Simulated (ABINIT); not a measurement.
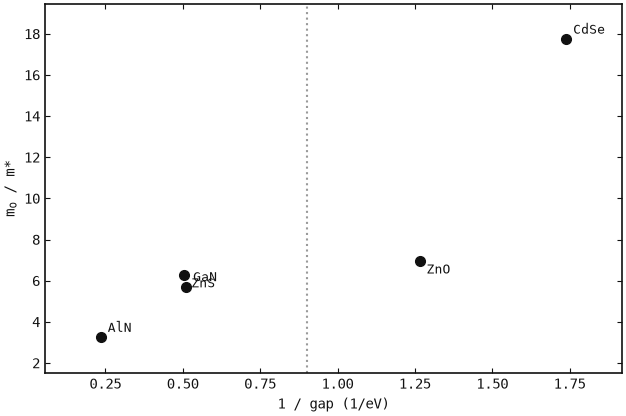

Inverse electron mass at the conduction-band bottom at Γ (harmonic mean of the principal masses, from density-functional perturbation theory in ABINIT) against the inverse direct gap on the same cell, functional and potentials, for wurtzite compounds. No spin polarisation, no spin-orbit coupling; potentials: PseudoDojo NC SR LDA v0.4 stringent, PseudoDojo NC SR LDA v0.4.1 standard, PseudoDojo NC SR PBE v0.4.1 standard and PseudoDojo NC SR PBEsol v0.4.1 standard.

| compound | functional | a (Å) | gap at Γ (eV) | m*/m0 |
| --- | --- | --- | --- | --- |
| CdSe | PBEsol | 4.300 | 0.575 | 0.056 |
| ZnO | LDA | 3.249 | 0.790 | 0.144 |
| GaN | LDA | 3.189 | 1.957 | 0.175 |
| ZnS | LDA | 3.811 | 1.981 | 0.159 |
| AlN | LDA | 3.113 | 4.256 | 0.309 |

Q: CdS (PBE, a = 4.199 Å) has a gap of 1.109 eV (dotted line). Estimate its electron mass.

A: The two-band k·p rule m0/m* = 1 + Ep/Eg turns each pair into an energy Ep: CdSe 9.6, ZnO 4.7, GaN 9.2, ZnS 10.5 and AlN 9.5 eV, with a median of 9.5 eV. Ep varies from compound to compound, so the gap fixes the mass only roughly. With the median, m*/m0 = 1/(1 + 9.5/1.109) = 0.104. The run gives 0.123 (Ep = 7.9 eV), so the estimate is 15 % low.

This Ep is only what the two-band rule gives at this level of theory; tabulated Kane energies are larger. An understated gap makes such a mass too light. ZnO and GaN: the cell was built from a pattern and not relaxed, so its bond lengths can be off. CdSe: spin-orbit coupling is left out, which matters for Se. The usual form of ZnS is zincblende, though both occur.

Run times: 12 timed runs behind this (inputs of 4 atoms) took 23 s to 21 min of wall time each (median 2.3 min), on one thread of various AMD EPYC, Arm Neoverse and Intel Xeon processors. For example: LDA single point (4 runs), 28 s to 2.2 min each; PBE single point, 2 min; PBEsol single point, 5.8 min. Launch command: `abinit run.abi > log 2>&1`. The times give a sense of scale, and aren't a controlled comparison. The hosts were shared with other jobs.
